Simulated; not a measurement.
System AlTlF4 (space group P4/mmm, No. 123); source of the atomic positions: coordinates from a relaxation at fixed volume with the program, DFT r2SCAN, scalar-relativistic, plane waves, PAW.

```cif
data_structure
_symmetry_space_group_name_H-M 'P4/mmm'
_symmetry_Int_Tables_number 123
_cell_length_a 3.6897
_cell_length_b 3.6897
_cell_length_c 6.5347
_cell_angle_alpha 90.000
_cell_angle_beta 90.000
_cell_angle_gamma 90.000
_cell_volume 88.96
loop_
_atom_site_label
_atom_site_type_symbol
_atom_site_symmetry_multiplicity
_atom_site_Wyckoff_symbol
_atom_site_fract_x
_atom_site_fract_y
_atom_site_fract_z
_atom_site_occupancy
Al1 Al 1 a 0.00000 0.00000 0.00000 1
Tl1 Tl 1 d 0.50000 0.50000 0.50000 1
F1 F 2 f 0.50000 0.00000 0.00000 1
F2 F 2 g 0.00000 0.00000 0.27284 1
```

Describe how the polyhedra about Al are linked (bonds: Al–F below 2.1 Å).

Al: AlF6 octahedron, sharing corners with four neighbours.

They form layers of corner-sharing octahedra parallel to (001).

Centre to centre across a shared corner: 3.69 Å.

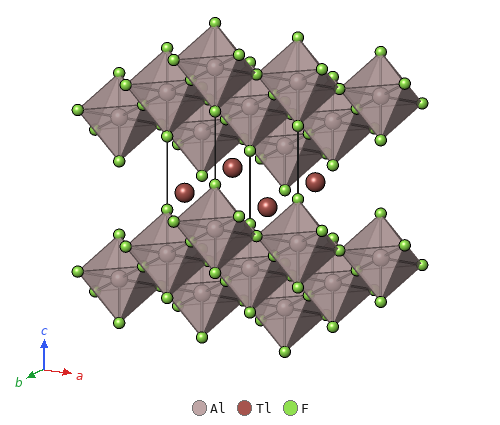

Polyhedra are drawn about Al (bonds: Al–F below 2.1 Å); other atoms are plain spheres.

Run time: the r2SCAN fixed-volume relaxation behind this (6 atoms in its input) needed 26 s on one thread (processor not recorded). Command: `dft run input.yaml --threads 1 --pin off --max-ram 2560MiB --backend cpu --events-out ev --progress --plain --runs-dir out`. The program was a development build.
